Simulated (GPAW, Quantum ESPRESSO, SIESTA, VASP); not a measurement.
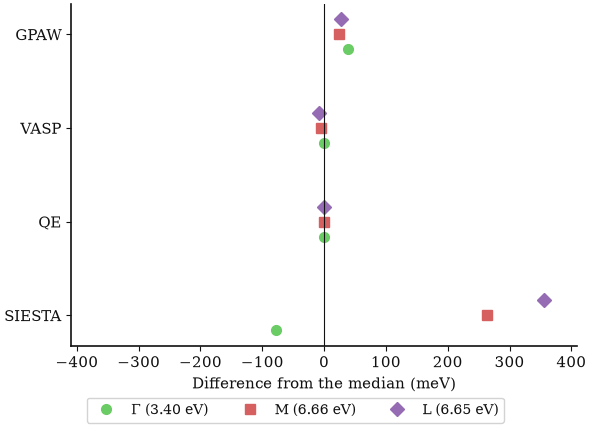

Direct gap at each named k point, for MgO, space group Pm (No. 6), 2 atoms in the cell, atoms moved at random, drawn with an rms of 0.05 Å; a = 2.94 Å, b = 2.94 Å, c = 2.68 Å, α = 90.00°, β = 90.00°, γ = 120.00°. Four programs ran PBE (no spin polarisation, no spin-orbit coupling) on the same cell and 10×10×10 k mesh. The plot shows each result less the median of the plane-wave runs, which the legend gives. In reduced coordinates of the cell that was run, M is (0.5, 0, 0) and L is (0.5, 0, 0.5). The smallest gap over all k points computed is less than these values: 3.00 eV in VASP, from the valence top at (0.4, 0.3, 0) in reduced coordinates to the conduction bottom at Γ.

How well do the programs agree?

Answer. The plane-wave programs (VASP, GPAW and Quantum ESPRESSO) agree within 40 meV at these points; their potentials differ as well, also in the shells treated as valence. SIESTA departs by up to +356 meV (at L).

```csv
program,kind,valence electrons,Γ (eV),M (eV),L (eV)
SIESTA,local basis,16,3.322,6.923,7.003
Quantum ESPRESSO,plane waves,8,3.400,6.659,6.647
VASP,plane waves,8,3.400,6.654,6.639
GPAW,plane waves,16,3.439,6.683,6.675
```

Settings. PseudoDojo 0.4 standard (PBE files), DZP (energy shift 0.002 Ry) basis, Fermi-Dirac smearing of 0.05 eV (SIESTA). SSSP 1.3 efficiency PBE, 748 eV cutoff, Fermi-Dirac smearing of 0.05 eV (Quantum ESPRESSO). VASP PAW PBE potentials, release 64 (Mg, O), 520 eV cutoff, Fermi-Dirac smearing of 0.05 eV (VASP 6.6.1). GPAW PAW data sets (gpaw-data 1.2.1), 800 eV cutoff, Fermi-Dirac smearing of 0.05 eV (GPAW 26.7.0).

LDA, GGA and most meta-GGA functionals understate gaps. The cell comes from a database of computed structures, and whether it is the stable form of this composition wasn't checked. SIESTA: the basis of atomic orbitals isn't converged, which shifts gaps and empty levels.

Wall-clock times with 2 atoms in the input: PBE single point in Quantum ESPRESSO, 1.8 min on one thread. The hosts were shared with other jobs. The version of Quantum ESPRESSO was 7.5.
